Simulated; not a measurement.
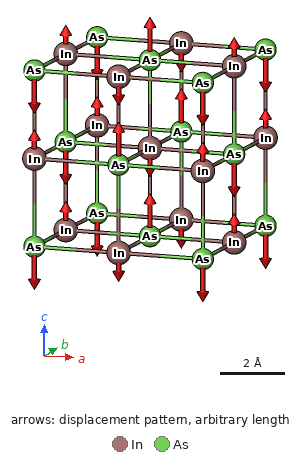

One vibrational mode of solid InAs at the zone centre of a doubled cell. The red arrows give the relative displacements of the atoms. A ball-and-stick model of the conventional cell (2 times the calculation's cell), seen slightly off an axis. Lengths and directions refer to the drawn axes.

The calculation used DFT PBEsol, scalar-relativistic, plane waves, PAW. Settings: plane-wave cutoff 420 eV; k-point mesh 16 × 16 × 12; occupations gaussian; smearing width 0.15 eV; no spin polarisation.

**Give the character and frequency of this mode.**

This is a doubly degenerate mode (one member of the set is drawn) at 144 cm⁻¹, level 4 of 5, counted from below (the three translations aside). All motion is along c; atoms of one kind move against one another, with no net shift of any sublattice; it stretches short As–In bonds (2.83 Å); the kinetic energy is shared as As 67 %, In 33 %. It changes sign from one half of the doubled cell to the other: it belongs to the zone boundary, q = (0, 1/2, 1/2) in the reciprocal vectors of the undoubled cell.

Run time: the PBEsol phonon run behind this needed 11 min (wall time) on 2 threads of Intel Xeon at 2.5 GHz (Skylake/Cascade Lake), with a peak memory of 2.2 GiB. The command was `dft run input.yaml --threads 2 --pin off --max-ram 5120MiB --backend cpu --events-out ev --progress --plain --runs-dir out`. The host was shared, and the program was a development build.
